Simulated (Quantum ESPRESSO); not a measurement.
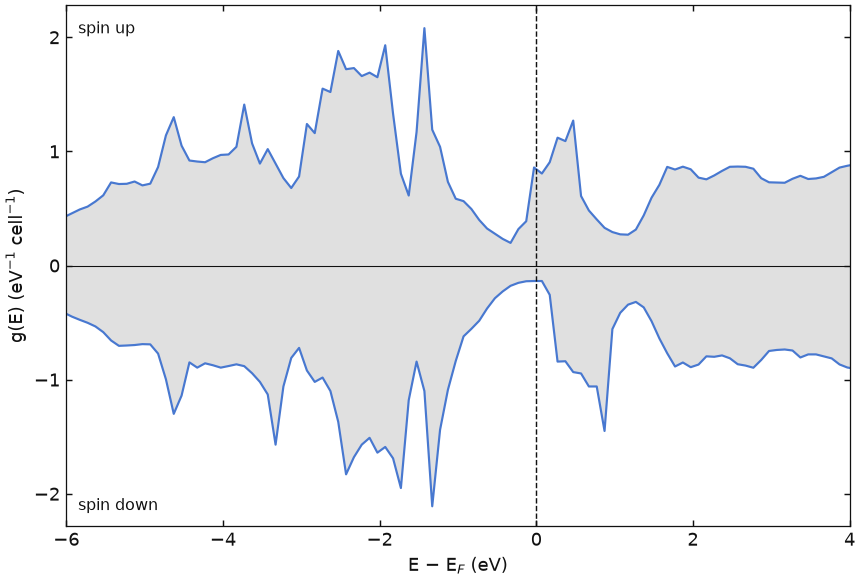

Density of states. Energies are counted from the Fermi level. Spin-down states are drawn negative.

This input was run:

pw.in:
```
&CONTROL
  calculation = 'scf'
  prefix = 'pwscf'
  outdir = './tmp'
  pseudo_dir = './pseudo'
  tprnfor = .true.
  tstress = .true.
  disk_io = 'low'
/
&SYSTEM
  ibrav = 0
  celldm(1) = 8
  nat = 3
  ntyp = 2
  ecutwfc = 56
  ecutrho = 448
  nbnd = 22
  occupations = 'smearing'
  smearing = 'fd'
  degauss = 0.00367493
  nspin = 2
  starting_magnetization(1) = 0.1875
  starting_magnetization(2) = 0
/
&ELECTRONS
  conv_thr = 6d-10
  electron_maxstep = 120
  mixing_beta = 0.3
/
ATOMIC_SPECIES
Fe    55.8450 fe_pbesol_v1.5.uspp.F.UPF
Si    28.0850 si_pbesol_v1.uspp.F.UPF
CELL_PARAMETERS alat
  0.6340031148119   0.0000000000000   0.0000000000000
  0.0000000000000   0.6340031148119   0.0000000000000
  0.0000000000000   0.0000000000000   1.2113144458851
ATOMIC_POSITIONS crystal
Fe     0.0000000000    0.0000000000    0.0000000000
Si     0.5000000000    0.5000000000    0.7300000000
Si     0.5000000000    0.5000000000    0.2700000000
K_POINTS automatic
8 8 4 0 0 0
HUBBARD {ortho-atomic}
U Fe-3d 2.0
```

nscf.in:
```
&CONTROL
  calculation = 'nscf'
  prefix = 'pwscf'
  outdir = './tmp'
  pseudo_dir = './pseudo'
  disk_io = 'low'
/
&SYSTEM
  ibrav = 0
  celldm(1) = 8
  nat = 3
  ntyp = 2
  ecutwfc = 56
  ecutrho = 448
  nbnd = 22
  occupations = 'tetrahedra_opt'
  nspin = 2
  starting_magnetization(1) = 0.1875
  starting_magnetization(2) = 0
/
&ELECTRONS
  conv_thr = 1d-08
  electron_maxstep = 120
  mixing_beta = 0.3
  startingwfc = 'random'
/
ATOMIC_SPECIES
Fe    55.8450 fe_pbesol_v1.5.uspp.F.UPF
Si    28.0850 si_pbesol_v1.uspp.F.UPF
CELL_PARAMETERS alat
  0.6340031148119   0.0000000000000   0.0000000000000
  0.0000000000000   0.6340031148119   0.0000000000000
  0.0000000000000   0.0000000000000   1.2113144458851
ATOMIC_POSITIONS crystal
Fe     0.0000000000    0.0000000000    0.0000000000
Si     0.5000000000    0.5000000000    0.7300000000
Si     0.5000000000    0.5000000000    0.2700000000
K_POINTS automatic
12 12 6 0 0 0
HUBBARD {ortho-atomic}
U Fe-3d 2.0
```

projwfc.in:
```
&PROJWFC
  prefix = 'pwscf'
  outdir = './tmp'
  filpdos = 'p'
  Emin = -1
  Emax = 24
  DeltaE = 0.05
/
```

System: FeSi$_{2}$, space group P4/mmm (No. 123), 3 atoms in the cell.

Computed with Quantum ESPRESSO: PBEsol, Fe d U = 2 eV, GBRV 1.5 PBEsol, collinear spin, ferromagnetic start that ends with little or no moment, no spin-orbit coupling, 8×8×4 k mesh in the self-consistent step, 762 eV cutoff, Fermi-Dirac smearing of 0.05 eV.

Question: What is the density of states at the Fermi level?

Answer: It is a metal. The density of states is about 0.91 per eV and cell at the Fermi level (mean within 0.1 eV) and changes fast nearby: within 0.3 eV it runs from 0.4 to 2 per eV and cell.

The density of states was taken with the optimised tetrahedron method. The k mesh is thin for a metal, so its Fermi level is uncertain. The k mesh is thin for a density of states, so fine features aren't converged.

Cost: the Quantum ESPRESSO run behind this (3 atoms in its input) needed 2.6 min (wall time) on 2 MPI ranks of Intel Xeon Platinum 8488C (Sapphire Rapids). The host was shared with other jobs, which can slow a run. The version of Quantum ESPRESSO was 7.5.
